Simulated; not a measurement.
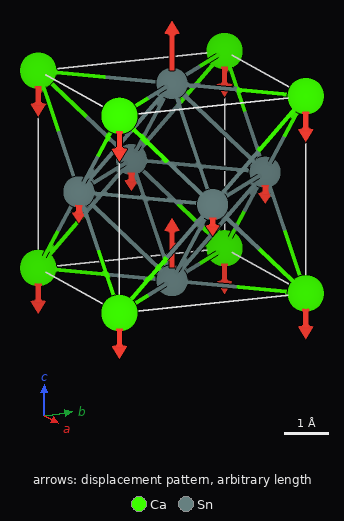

One vibrational mode of solid CaSn$_{3}$ at the zone centre. Displacements are drawn as red arrows; their common scale and sign are arbitrary. A ball-and-stick model of the cell of the calculation, seen slightly off an axis.

Level of theory: DFT PBEsol, scalar-relativistic, plane waves, PAW.

Input file:
```yaml
crystal:
  lattice:
    - [4.6906020651, 0.0, 0.0]
    - [0.0, 4.6906020651, 0.0]
    - [0.0, 0.0, 4.6906020651]
  atoms:
    - { symbol: Ca, position: [0.0, 0.0, 0.0] }
    - { symbol: Sn, position: [0.0, 0.5, 0.5] }
    - { symbol: Sn, position: [0.5, 0.0, 0.5] }
    - { symbol: Sn, position: [0.5, 0.5, 0.0] }
basis:
  ecutwfc: 420
kpoints:
  mp_grid: { grid: [10, 10, 10] }
hamiltonian:
  xc: pbesol
scf:
  occupations: { method: fermi_dirac, width: 0.15 }
output:
  eigenvalues: true
phonons:
  method: dfpt
  eigenvectors: true
```

Launched with:
```bash
dft run input.yaml --threads 1 --pin off --max-ram 4096MiB --backend cpu --events-out ev --progress --plain --runs-dir out
```

The frequencies depend somewhat on the k-mesh and the smearing.

Q: Give the symmetry, activity and frequency of this mode.

A: This is the T₁u mode (triply degenerate; one member of the set is drawn) at 5.2 meV, the lowest optical level, infrared-active by symmetry. All motion is along c; the kinetic energy is shared as Sn 91 %, Ca 9 %. The crystal is a metal, so free carriers screen the infrared response.

Cost: the PBEsol phonon run behind this took 4 min of wall time on one thread of Intel Xeon Platinum 8375C (Ice Lake), with a peak memory of 2.5 GiB. The host was shared, so the time is rough. The program was a development build.
